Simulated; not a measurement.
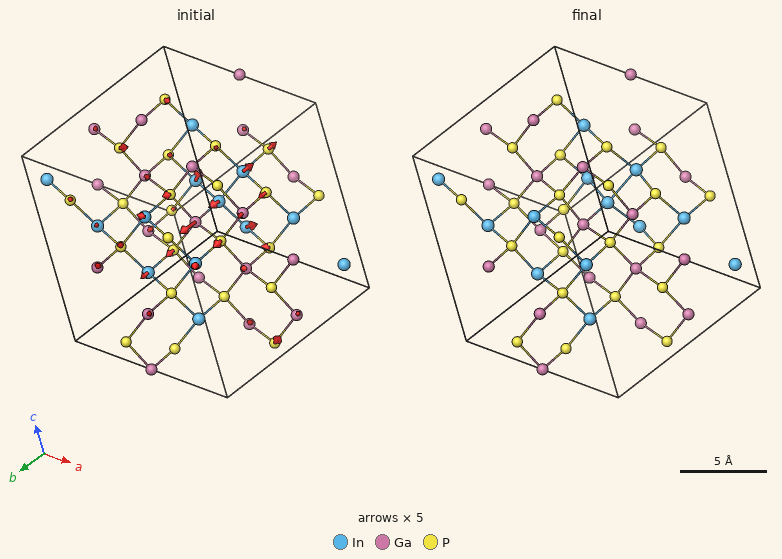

The structure of a defect cell of composition In$_{13}$Ga$_{12}$P$_{23}$ before (left) and after (right) a relaxation, at one scale. The red arrows give the displacements, 5 times their true length.

Style: ball-and-stick. Shown: the cell of the calculation (origin shifted), from a free direction.

Case: In on a P site (a), charge +0, atoms relaxed at the host's cell.

Method: DFT PBE, scalar-relativistic, plane waves, PAW. Set-up: plane-wave cutoff 420 eV; k-point mesh 2 × 2 × 2; occupations gaussian; smearing width 0.01 eV; mesh shifted by (0.5, 0.5, 0.5); no spin polarisation; atoms relaxed in a fixed cell; force threshold 0.025 eV/Å; at most 45 steps.

**Describe what moved and what it gained.**

The run was cut off at its time limit before it had confirmed the relaxation, so the last structure need not be the relaxed one. Over 2 geometry steps the energy falls by 0.783 eV per cell of the calculation. Largest force component: 1.8 eV/Å at the start, 0.18 eV/Å at the end. The atom that moves furthest is a Ga atom (0.29 Å along [−3 1 −2]). Largest moves by element: Ga 0.29 Å, In 0.24 Å, P 0.17 Å. The lattice vectors keep their values. Near-neighbour distances that change, for instance: In–In 2.526 → 2.740 Å, Ga–In 2.378 → 2.494 Å, In–P 2.576 → 2.524 Å, Ga–P 2.378 → 2.341 Å. Bond angles that change, for instance: In–In–In 106.7° → 97.9°, In–In–P 106.7° → 98.4°, In–In–P 106.7° → 98.6°.

Timing: the PBE relaxation behind this (48 atoms in its input) was stopped at its time limit after 4.9 min of wall time on 4 threads of Arm Neoverse V2, with a peak memory of 4.2 GiB. Command: `dft run input.yaml --threads 4 --pin off --max-ram 6144MiB --backend cpu --events-out ev --progress --plain --runs-dir out`. The machine was shared, and the program was a development build.
